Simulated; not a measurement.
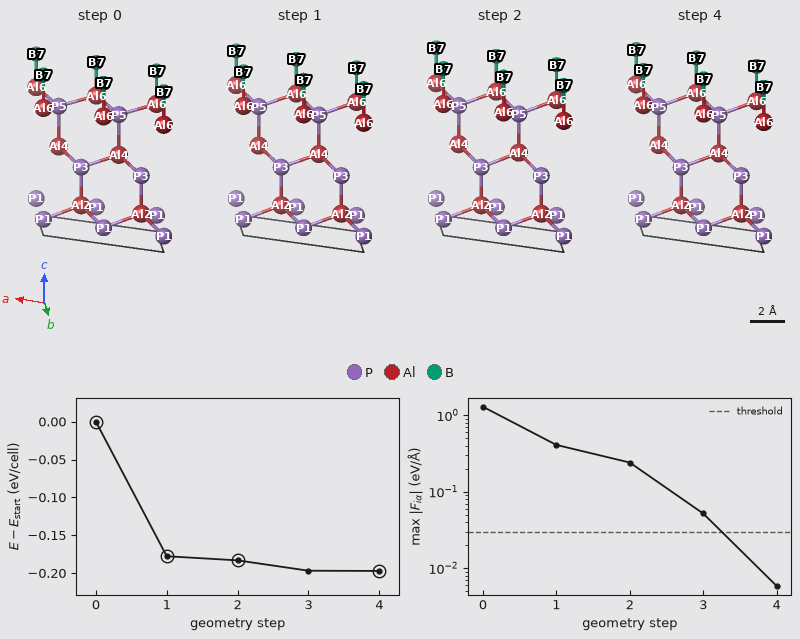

Frames of a constrained relaxation of a slab of composition Al₃BP₃ (cut from the F-43m phase), marked on the history of the run. Style: ball-and-stick. Shown: the 2 × 1 repeat of the cell, outlined in the plane, without the vacuum, from a free direction.

Case: B put at a top Al site. The slab is the (1 1 1) face of AlP with B on it. 3 atoms are held fixed.

Method: DFT r2SCAN, scalar-relativistic, plane waves, PAW.

Input
```yaml
crystal:
  lattice:
    - [3.8738995429, 0.0, 0.0]
    - [-1.9369497715, 3.3548954159, 0.0]
    - [0.0, 0.0, 26.1168078962]
  atoms:
    - { symbol: P, position: [0.0, 0.0, 0.3254609076] }
    - { symbol: Al, position: [0.3333333333, 0.6666666667, 0.3557385906] }
    - { symbol: P, position: [0.3333333333, 0.6666666667, 0.4465716399] }
    - { symbol: Al, position: [0.6666666667, 0.3333333333, 0.4726453828] }
    - { symbol: P, position: [0.6666666667, 0.3333333333, 0.5686498439] }
    - { symbol: Al, position: [0.0, 0.0, 0.590793355] }
    - { symbol: B, position: [0.0, 0.0, 0.6696697632], spin: 1.0 }
basis:
  ecutwfc: 500
kpoints:
  mp_grid: { grid: [9, 9, 1] }
hamiltonian:
  xc: r2scan
scf:
  occupations: { method: gaussian, width: 0.05 }
output:
  forces: true
  eigenvalues: true
  populations: true
magnetization:
  spin_polarized: true
relax:
  adjacent_minimum: "off"
  f_tol: 0.03
  max_steps: 70
  constraints: [{ sites: [0, 1, 2] }]
efield:
  axis: 3
  dipole_correction: true
  ramp_width: 0.04
```

Command:
```bash
dft run input.yaml --threads 2 --pin off --max-ram 5120MiB --backend cpu --events-out ev --progress --plain --runs-dir out
```

**What happens along the run?**

The energy falls by 0.197 eV per cell of the calculation in 4 geometry steps. The largest force component left free by the constraints goes from 1.3 to 0.0059 eV/Å. The atom that moves furthest is B7 (0.28 Å along the normal (+c)). By element the largest moves are B 0.28 Å, Al 0.17 Å, P 0.02 Å. The lattice vectors keep their values. Among the contacts that change: Al4–P5 2.507 → 2.397 Å, Al6–B7 2.060 → 2.169 Å, P5–Al6 2.310 → 2.366 Å, P3–Al4 2.338 → 2.365 Å. Bond angles that change, for instance: Al4–P5–Al6 104.5° → 109.1°, P5–Al6–B7 104.5° → 109.1°, Al6–P5–Al6 114.0° → 109.9°. Cost: 3.1 min on 2 threads of AMD EPYC 7R43 64-Core Processor (Zen 3), on a shared host, peak memory 1.3 GiB. From step 0 to 1: B7 moves most (0.19 Å), energy −0.178 eV per cell of the calculation. From step 1 to 2: B7 moves most (0.19 Å), energy −5.5 meV per cell of the calculation. From step 2 to 4: B7 moves most (0.11 Å), energy −14.0 meV per cell of the calculation.

```tsv
step	E − E(0), meV/atom	largest force component, eV/Å
0	0.00	1.2944
1	-25.38	0.4098
2	-26.16	0.2411
3	-28.11	0.0520
4	-28.16	0.0059
```

Limits of the set-up: the periodic images lie only 3.9 Å apart, so the values are limited by the cell's size.
